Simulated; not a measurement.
**CsO: geometry relaxation (part 1 of 2)**

- system: CsO (4 atoms in the cell)
- method: DFT PBEsol, scalar-relativistic, plane waves, PAW, no spin polarisation

The structure derives from an entry of the Crystallography Open Database.

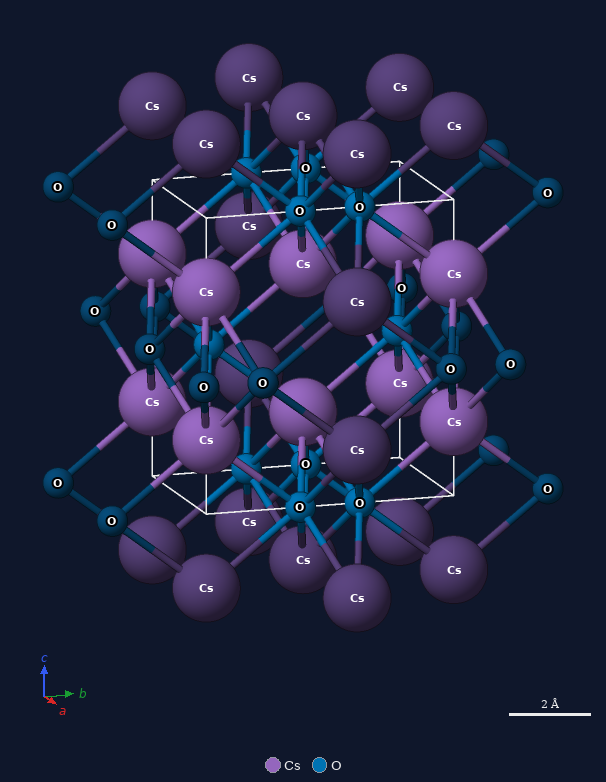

**Figure 1.** The starting structure (ball-and-stick view of the cell 2 times as large as that of the calculation, set on its symmetry axes, seen slightly off an axis; neighbours outside the cell are drawn fainter).

### Results in brief

- outcome: converged
- space group (tolerance 0.01 Å): Immm (71)
- electrons treated: 30
- free energy: −12292.5552 eV
- Fermi energy: 7.906 eV
- gap on the k-point mesh: 1.74 eV
- pressure: −0.01 GPa
- final volume: 101.13 Å³
- largest force (length of the vector) at the end: 0.001 eV/Å
- final cell: a = 5.341 Å, b = 5.341 Å, c = 5.341 Å, α = 132.85°, β = 106.85°, γ = 91.71°
- hardware: 4 threads of an Arm (aarch64) CPU, shared host
- wall time: 46 s (CPU time 3 min)
- peak memory: 0.53 GiB

### Input
```yaml
crystal:
  lattice:
    - [-2.1681794547, 3.2256811416, 3.7709868027]
    - [2.1681794547, -3.2256811416, 3.7709868027]
    - [2.1681794547, 3.2256811416, -3.7709868027]
  atoms:
    - { symbol: Cs, position: [0.25, 0.25, 0.0] }
    - { symbol: Cs, position: [0.75, 0.75, 0.0] }
    - { symbol: O, position: [0.62, 0.0, 0.62] }
    - { symbol: O, position: [0.38, 0.0, 0.38] }
basis:
  ecutwfc: 420
  ecutrho_ratio: 4
kpoints:
  mp_grid: { grid: [8, 8, 8] }
hamiltonian:
  xc: pbesol
scf:
  occupations: { method: gaussian, width: 0.05 }
output:
  forces: true
  stress: true
  eigenvalues: true
relax:
  f_tol: 0.01
  max_steps: 60
  cell: { stress_tol: 0.04 }
```

### Log
```
Engine: dft, aarch64-unknown-linux-gnu
Pseudopotentials: kind: paw
Pseudopotential: Cs, paw, valence charge 9, recommended cutoff 420 eV (normal), Cs.paw
Pseudopotential: O, paw, valence charge 6, recommended cutoff 420 eV (normal), O.paw
Functional definition: PBEsol
  exchange = pbesol_x
  correlation = pbesol_c
Crystal: 4 atoms, lattice volume = 105.495 Å³
Basis set: ecut = 420 eV, 2037 PW (Γ), exchange–correlation on 80×80×80 points (8 copies of the dense FFT grid, shifted against one another)
Bands: 19, of which v1, the nominal top of the filled ones, is band 15 counted from 1 (14 counted from 0)
Symmetry: 8 space group operations
Space group: Immm (ITA 71), of the structure as read, at distance tolerance 4.7e-5 Å
k-points: 95 of 512
Non-local potential: Cs, projectors of the file, l = 0: 3, l = 1: 2, l = 2: 2, l = 3: 2
Non-local potential: O, projectors of the file, l = 0: 2, l = 1: 2, l = 2: 1
PAW form: soft (Blöchl's): semilocal exchange-correlation on the pseudo side does not see the compensation charge
PAW frozen core: Cs, regenerated for the run's functional, and the local potential with it (the file was generated under x = pbe(κ = 0.804, μ = 0.2195149727645171), c = pbe(β = 0.06672455060314922))
PAW frozen core: O, regenerated for the run's functional, and the local potential with it (the file was generated under x = pbe(κ = 0.804, μ = 0.2195149727645171), c = pbe(β = 0.06672455060314922))
PAW one-centre angular grid: Cs, 194 points (default); XC on 64 Gauss nodes
PAW one-centre angular grid: O, 110 points (default); XC on 64 Gauss nodes
Initial density: superposition of atomic densities (neutral atoms: chi_scale 0, normalization atom), corrected by the library's trained network
Initial wavefunctions: pseudopotential atomic-orbital guess
Functional: x = pbesol(κ = 0.804, μ = 0.12345679012345678), c = pbesol(β = 0.046)
SCF iter   1: F=—  HF=-12292.520890 eV  |F-HF|=—  |Δ(HF+E_count)|=         —  Δρ=1.17e-2  dr2=1.41e-1  ethr=1.77e-3  ⟨swp⟩=6.3  Hψ=10430  notcnv=0
preconditioner: auto → none  [insulator: Δε(μ)=1.453 eV  Ē_g=10.049 eV  σ=0.050 eV  W_gap=1.00  n_scr=16 (ndim 8)  ℏωp=17.7 eV  f_vac=0.086  D(μ)=0.00/eV (n_scr^D=0)  ε∞_Penn≈4.1]
SCF iter   2: F=—  HF=-12292.515034 eV  |F-HF|=—  |Δ(HF+E_count)|=   5.86e-3  Δρ=9.88e-3  dr2=1.04e-1  ethr=4.70e-4  ⟨swp⟩=3.0  Hψ=4375  notcnv=0
SCF iter   3: F=—  HF=-12292.489470 eV  |F-HF|=—  |Δ(HF+E_count)|=   2.56e-2  Δρ=9.71e-4  dr2=6.67e-4  ethr=3.47e-4  ⟨swp⟩=2.1  Hψ=2672  notcnv=0
SCF iter   4: F=—  HF=-12292.489929 eV  |F-HF|=—  |Δ(HF+E_count)|=   4.58e-4  Δρ=2.30e-4  dr2=3.38e-5  ethr=2.22e-6  ⟨swp⟩=2.0  Hψ=3908  notcnv=0
SCF iter   5: F=—  HF=-12292.489957 eV  |F-HF|=—  |Δ(HF+E_count)|=   2.83e-5  Δρ=6.03e-5  dr2=1.61e-6  ethr=1.13e-7  ⟨swp⟩=2.0  Hψ=2848  notcnv=0
SCF iter   6: F=-12292.489960 eV  HF=-12292.489960 eV  |F-HF|=4.54e-8  |Δ(HF+E_count)|=   3.05e-6  Δρ=9.01e-6  dr2=4.85e-8  ethr=3.33e-10  ⟨swp⟩=6.3  Hψ=9170  notcnv=0
SCF 1 converged in 6 iterations: F = -12292.489960 eV  dr2 = 4.85e-8
  greatest PAW one-centre occupation: 0.926 electrons in one spin orbital (limit 2), on the Cs atom at site 1 (counted from 0), in its partial waves of l = 0
relax step   1: F+E_penalty+E_count = -12292.48995996 eV  Δ(F+E_penalty+E_count) = +0.000e0 eV  max|allowed force component| = 1.086e0 eV/Å  Δτ_max = 0.0000 Å  P = -2.090 GPa  Ω = 105.495 Å³  (6 SCF iters, dr2 threshold 1.00e-7 eV, accepted)
Crystal: 4 atoms, lattice volume = 100.069 Å³
Basis set: ecut = 420 eV, 1957 PW (Γ), exchange–correlation on 80×80×80 points (8 copies of the dense FFT grid, shifted against one another)
Initial density: handed on by an earlier stage of this run
Initial wavefunctions: those handed on with the density
iter 1 solved again at ethr=2.20e-4 eV; its pass at ethr=3.10e-3 eV (dr2=6.61e-2 eV) is discarded
SCF iter   1: F=—  HF=-12292.522757 eV  |F-HF|=—  |Δ(HF+E_count)|=         —  Δρ=5.96e-3  dr2=7.00e-2  ethr=2.20e-4  ⟨swp⟩=1.1  Hψ=11734  notcnv=0
preconditioner: auto → none  [insulator: Δε(μ)=1.892 eV  Ē_g=10.328 eV  σ=0.050 eV  W_gap=1.00  n_scr=16 (ndim 8)  ℏωp=18.2 eV  f_vac=0.083  D(μ)=0.00/eV (n_scr^D=0)  ε∞_Penn≈4.1]
SCF iter   2: F=—  HF=-12292.497680 eV  |F-HF|=—  |Δ(HF+E_count)|=   2.51e-2  Δρ=2.13e-3  dr2=3.04e-3  ethr=2.20e-4  ⟨swp⟩=2.6  Hψ=3304  notcnv=0
SCF iter   3: F=—  HF=-12292.496918 eV  |F-HF|=—  |Δ(HF+E_count)|=   7.62e-4  Δρ=8.68e-4  dr2=5.04e-4  ethr=1.01e-5  ⟨swp⟩=2.5  Hψ=3117  notcnv=0
SCF iter   4: F=—  HF=-12292.496920 eV  |F-HF|=—  |Δ(HF+E_count)|=   2.54e-6  Δρ=4.86e-4  dr2=2.33e-4  ethr=1.68e-6  ⟨swp⟩=2.1  Hψ=3027  notcnv=0
SCF iter   5: F=—  HF=-12292.496869 eV  |F-HF|=—  |Δ(HF+E_count)|=   5.16e-5  Δρ=9.41e-5  dr2=8.12e-6  ethr=7.77e-7  ⟨swp⟩=2.0  Hψ=2294  notcnv=0
SCF iter   6: F=-12292.496871 eV  HF=-12292.496871 eV  |F-HF|=4.07e-7  |Δ(HF+E_count)|=   1.94e-6  Δρ=2.28e-5  dr2=3.72e-7  ethr=1.33e-9  ⟨swp⟩=4.2  Hψ=9755  notcnv=0
SCF 2 converged in 6 iterations: F = -12292.496871 eV  dr2 = 3.72e-7
relax step   2: F+E_penalty+E_count = -12292.49687111 eV  Δ(F+E_penalty+E_count) = -6.911e-3 eV  max|allowed force component| = 7.254e-1 eV/Å  Δτ_max = 0.1352 Å  P = +0.881 GPa  Ω = 100.069 Å³  energy of the carried Pulay correction = +9.291e-3 eV  (6 SCF iters, dr2 threshold 4.00e-7 eV, rejected (line search))
Crystal: 4 atoms, lattice volume = 101.845 Å³
Basis set: ecut = 420 eV, 1997 PW (Γ), exchange–correlation on 80×80×80 points (8 copies of the dense FFT grid, shifted against one another)
iter 1 solved again at ethr=2.53e-4 eV; its pass at ethr=3.10e-3 eV (dr2=7.59e-2 eV) is discarded
SCF iter   1: F=—  HF=-12292.584857 eV  |F-HF|=—  |Δ(HF+E_count)|=         —  Δρ=8.76e-3  dr2=7.70e-2  ethr=2.53e-4  ⟨swp⟩=1.4  Hψ=11404  notcnv=0
preconditioner: auto → none  [insulator: Δε(μ)=1.673 eV  Ē_g=10.295 eV  σ=0.050 eV  W_gap=1.00  n_scr=16 (ndim 8)  ℏωp=18.0 eV  f_vac=0.086  D(μ)=0.00/eV (n_scr^D=0)  ε∞_Penn≈4.1]
SCF iter   2: F=—  HF=-12292.559831 eV  |F-HF|=—  |Δ(HF+E_count)|=   2.50e-2  Δρ=4.23e-3  dr2=4.31e-3  ethr=2.53e-4  ⟨swp⟩=2.8  Hψ=3424  notcnv=0
SCF iter   3: F=—  HF=-12292.559477 eV  |F-HF|=—  |Δ(HF+E_count)|=   3.54e-4  Δρ=2.07e-3  dr2=1.76e-3  ethr=1.44e-5  ⟨swp⟩=2.4  Hψ=3327  notcnv=0
SCF iter   4: F=—  HF=-12292.559357 eV  |F-HF|=—  |Δ(HF+E_count)|=   1.20e-4  Δρ=1.15e-3  dr2=5.89e-4  ethr=5.85e-6  ⟨swp⟩=2.0  Hψ=3085  notcnv=0
SCF iter   5: F=—  HF=-12292.559275 eV  |F-HF|=—  |Δ(HF+E_count)|=   8.22e-5  Δρ=3.54e-4  dr2=4.68e-5  ethr=1.96e-6  ⟨swp⟩=2.0  Hψ=2219  notcnv=0
SCF iter   6: F=—  HF=-12292.559271 eV  |F-HF|=—  |Δ(HF+E_count)|=   3.80e-6  Δρ=5.29e-5  dr2=7.80e-7  ethr=1.56e-7  ⟨swp⟩=2.0  Hψ=2601  notcnv=0
SCF iter   7: F=—  HF=-12292.559271 eV  |F-HF|=—  |Δ(HF+E_count)|=   3.68e-7  Δρ=5.29e-6  dr2=8.15e-9  ethr=2.60e-9  ⟨swp⟩=2.0  Hψ=2734  notcnv=0
SCF iter   8: F=—  HF=-12292.559271 eV  |F-HF|=—  |Δ(HF+E_count)|=   3.75e-9  Δρ=3.33e-7  dr2=6.86e-11  ethr=2.72e-11  ⟨swp⟩=2.0  Hψ=3082  notcnv=0
SCF iter   9: F=-12292.559271 eV  HF=-12292.559271 eV  |F-HF|=5.46e-12  |Δ(HF+E_count)|=  4.18e-11  Δρ=4.47e-8  dr2=2.04e-12  ethr=1.00e-12  ⟨swp⟩=5.9  Hψ=8303  notcnv=0
SCF 3 converged in 9 iterations: F = -12292.559271 eV  dr2 = 2.04e-12
relax step   3: F+E_penalty+E_count = -12292.55927129 eV  Δ(F+E_penalty+E_count) = -6.931e-2 eV  max|allowed force component| = 4.276e-2 eV/Å  Δτ_max = 0.0346 Å  P = -0.129 GPa  Ω = 101.845 Å³  energy of the carried Pulay correction = +6.196e-3 eV  (9 SCF iters, accepted)
Crystal: 4 atoms, lattice volume = 101.425 Å³
Basis set: ecut = 420 eV, 1985 PW (Γ), exchange–correlation on 80×80×80 points (8 copies of the dense FFT grid, shifted against one another)
iter 1 solved again at ethr=5.57e-7 eV; its pass at ethr=3.10e-3 eV (dr2=1.67e-4 eV) is discarded
SCF iter   1: F=—  HF=-12292.560668 eV  |F-HF|=—  |Δ(HF+E_count)|=         —  Δρ=4.82e-4  dr2=2.20e-4  ethr=5.57e-7  ⟨swp⟩=2.1  Hψ=10728  notcnv=0
preconditioner: auto → none  [insulator: Δε(μ)=1.714 eV  Ē_g=10.326 eV  σ=0.050 eV  W_gap=1.00  n_scr=16 (ndim 8)  ℏωp=18.1 eV  f_vac=0.081  D(μ)=0.00/eV (n_scr^D=0)  ε∞_Penn≈4.1]
SCF iter   2: F=—  HF=-12292.560652 eV  |F-HF|=—  |Δ(HF+E_count)|=   1.61e-5  Δρ=4.14e-4  dr2=1.57e-4  ethr=5.57e-7  ⟨swp⟩=2.0  Hψ=3040  notcnv=0
SCF iter   3: F=—  HF=-12292.560620 eV  |F-HF|=—  |Δ(HF+E_count)|=   3.26e-5  Δρ=1.18e-4  dr2=7.25e-6  ethr=5.25e-7  ⟨swp⟩=2.0  Hψ=2294  notcnv=0
SCF iter   4: F=—  HF=-12292.560621 eV  |F-HF|=—  |Δ(HF+E_count)|=   1.84e-6  Δρ=2.64e-5  dr2=2.93e-7  ethr=2.42e-8  ⟨swp⟩=2.2  Hψ=3044  notcnv=0
SCF iter   5: F=-12292.560622 eV  HF=-12292.560622 eV  |F-HF|=1.16e-8  |Δ(HF+E_count)|=   3.17e-7  Δρ=3.07e-6  dr2=9.03e-9  ethr=8.29e-10  ⟨swp⟩=5.8  Hψ=8805  notcnv=0
SCF 4 converged in 5 iterations: F = -12292.560622 eV  dr2 = 9.03e-9
relax step   4: F+E_penalty+E_count = -12292.56062168 eV  Δ(F+E_penalty+E_count) = -1.350e-3 eV  max|allowed force component| = 3.804e-3 eV/Å  Δτ_max = 0.0015 Å  P = +0.013 GPa  Ω = 101.425 Å³  energy of the carried Pulay correction = +6.924e-3 eV  (5 SCF iters, dr2 threshold 2.49e-7 eV, accepted)
Crystal: 4 atoms, lattice volume = 101.529 Å³
iter 1 solved again at ethr=2.19e-7 eV; its pass at ethr=3.10e-3 eV (dr2=6.56e-5 eV) is discarded
SCF iter   1: F=—  HF=-12292.560490 eV  |F-HF|=—  |Δ(HF+E_count)|=         —  Δρ=4.98e-4  dr2=6.75e-5  ethr=2.19e-7  ⟨swp⟩=2.0  Hψ=10638  notcnv=0
preconditioner: auto → none  [insulator: Δε(μ)=1.732 eV  Ē_g=10.328 eV  σ=0.050 eV  W_gap=1.00  n_scr=16 (ndim 8)  ℏωp=18.1 eV  f_vac=0.082  D(μ)=0.00/eV (n_scr^D=0)  ε∞_Penn≈4.1]
SCF iter   2: F=—  HF=-12292.560479 eV  |F-HF|=—  |Δ(HF+E_count)|=   1.11e-5  Δρ=2.23e-4  dr2=1.55e-5  ethr=2.19e-7  ⟨swp⟩=2.0  Hψ=2945  notcnv=0
SCF iter   3: F=—  HF=-12292.560480 eV  |F-HF|=—  |Δ(HF+E_count)|=   1.40e-6  Δρ=1.35e-4  dr2=1.05e-5  ethr=5.15e-8  ⟨swp⟩=2.0  Hψ=3040  notcnv=0
SCF iter   4: F=—  HF=-12292.560477 eV  |F-HF|=—  |Δ(HF+E_count)|=   2.86e-6  Δρ=3.89e-5  dr2=3.07e-7  ethr=3.51e-8  ⟨swp⟩=2.0  Hψ=2301  notcnv=0
SCF iter   5: F=—  HF=-12292.560478 eV  |F-HF|=—  |Δ(HF+E_count)|=   5.37e-7  Δρ=2.86e-6  dr2=3.28e-9  ethr=3.44e-11  ⟨swp⟩=3.9  Hψ=7812  notcnv=0
SCF iter   6: F=-12292.560478 eV  HF=-12292.560478 eV  |F-HF|=8.37e-11  |Δ(HF+E_count)|=   1.12e-9  Δρ=7.87e-7  dr2=2.65e-10  ethr=1.09e-11  ⟨swp⟩=1.5  Hψ=6007  notcnv=0
SCF 5 converged in 6 iterations: F = -12292.560478 eV  dr2 = 2.65e-10
relax step   5: F+E_penalty+E_count = -12292.56047759 eV  Δ(F+E_penalty+E_count) = +1.441e-4 eV  max|allowed force component| = 1.565e-3 eV/Å  Δτ_max = 0.0015 Å  P = -0.004 GPa  Ω = 101.529 Å³  energy of the carried Pulay correction = +6.743e-3 eV  (6 SCF iters, dr2 threshold 1.03e-8 eV, accepted)
Basis set: ecut = 420 eV, 1985 PW (Γ), exchange–correlation on 72×72×72 points (8 copies of the dense FFT grid, shifted against one another)
Initial wavefunctions: pseudopotential atomic-orbital guess (no wavefunctions were taken with the density)
iter 1 solved again at ethr=2.30e-7 eV; its pass at ethr=3.10e-3 eV (dr2=6.90e-5 eV) is discarded
```
